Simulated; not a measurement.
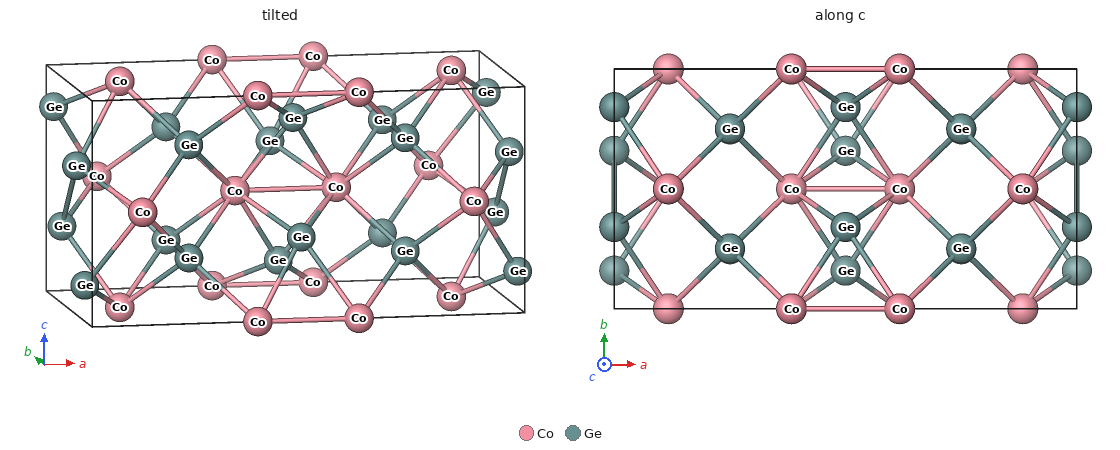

An orthographic ball-and-stick view of the structure, slightly off an axis and along the c axis. The parallelepiped is the conventional unit cell.

Question: Read off the composition.

Answer: CoGe2. The cell holds 8 Co, 16 Ge, counting shared atoms by their share.

Question: Identify the Bravais lattice.

Answer: Base-centred orthorhombic.

Origin of the cell: a structure listed in the Materials Project. Earlier steps of the study may have refined or changed the cell and positions. It went into a calculation with the program.

A run of the r2SCAN single point behind this (12 atoms in its input) needed 2.5 min of wall time on 2 threads of Arm Neoverse V2, with a peak memory of 1.4 GiB. The host was shared, and the program was a development build.
